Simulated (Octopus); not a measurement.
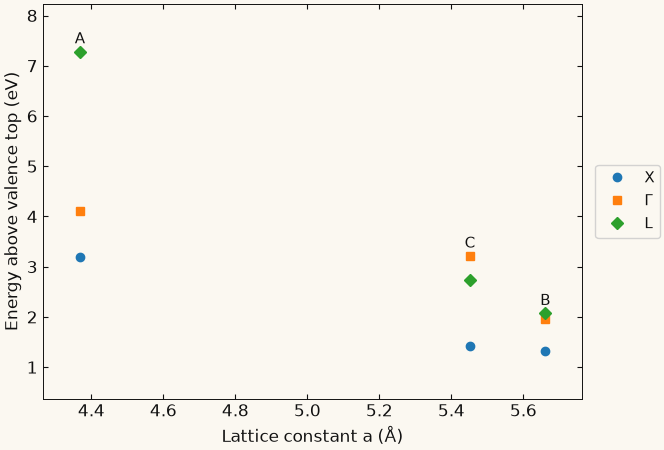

Lowest conduction level at each named k point, counted from the valence-band top at Γ, for three zincblende crystals against the lattice constant, each in its database cell. All by Octopus with PBEsol, without spin-orbit coupling, no moments; potentials: pseudodojo_pbesol (PseudoDojo 0.4, PBEsol).

Which letter is which compound? They are AlAs, AlN and AlP.

A is AlN; B is AlAs; C is AlP.

How does the value at Γ change from N to As?

AlN 4.12, AlP 3.21 and AlAs 1.95 eV: it falls at each step to the heavier element.

With the valence top at Γ, which of these have their lowest conduction level there too?

Not one of them; AlN has it at X, AlP has it at X and AlAs has it at X.

```
compound  a (Å)    k mesh  X (eV)  Γ (eV)  L (eV)
     AlN  4.368  10×10×10    3.19    4.12    7.28
     AlP  5.451     8×8×8    1.42    3.21    2.74
    AlAs  5.661     8×8×8    1.32    1.95    2.07
```

LDA, GGA and most meta-GGA functionals understate gaps. The usual form of AlN is wurtzite. AlAs: spin-orbit coupling is left out, which matters for As. The cells aren't all at rest for this functional, so they lie at different pressures.

Timing: 3 timed runs behind this (PBEsol single point; inputs of 2 atoms) took 40 s to 4 min of wall time each, on one thread of AMD EPYC 7R43 (Zen 3) or Intel Xeon 6975P-C (Granite Rapids). Launch command: `OMP_NUM_THREADS=1 octopus > out.log`. The hosts were shared with other jobs, which can slow a run.
